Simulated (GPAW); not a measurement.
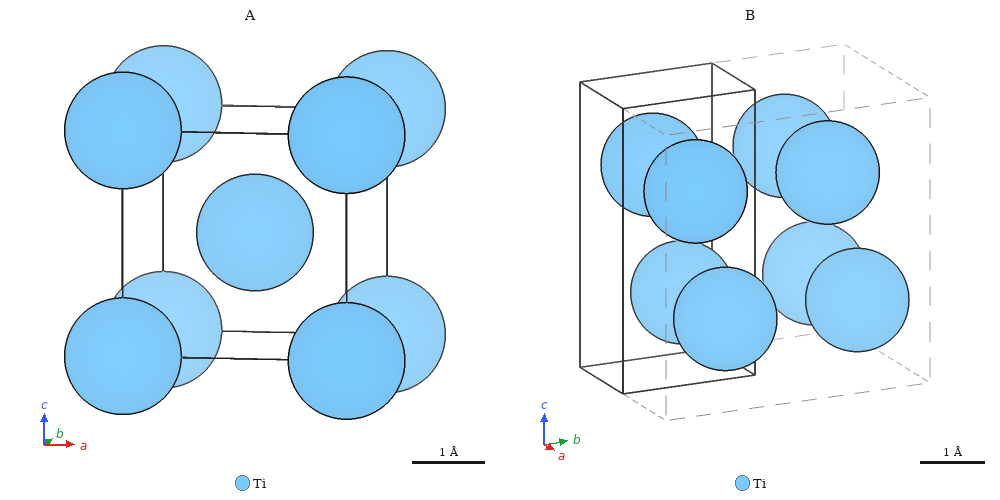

Two structures of Ti, each relaxed (cell and atoms) at zero pressure; conventional cells in solid outline, small ones repeated, each panel with its own scale. Alike in all runs: GPAW 26.7.0; functional PBEsol; dispersion D4; potentials PAW data sets generated in the run's folder for this functional; cutoff 600 eV; occupations fermi-dirac, width 0.05 eV; no spin polarisation; no spin-orbit coupling.

Give the type and space group of each panel.

Answer. A: body-centred cubic (W type), Im-3m; B: hexagonal close-packed (Mg type), P6₃/mmc.

Rank them by energy, lowest first.

Answer. B, then A (+106 meV/atom), static energies at zero smearing.

Collect the results in a table.

Answer.
| panel | space group | E − E(lowest) (meV/atom) | volume (Å³/atom) |
| --- | --- | --- | --- |
| B | P6₃/mmc | 0 | 16.5 |
| A | Im-3m | 106 | 16.3 |

The starts are database entries or structure types tried for this composition, and the most stable form need not be among them.

Caveat: the grids may change between steps.

Cost: of two timed runs behind this (PBEsol+D4 cell relaxation), the shorter took 35 s of wall time and the longer 90 s, on one thread of Arm Neoverse V1 or Arm Neoverse V2. The hosts were shared with other jobs.
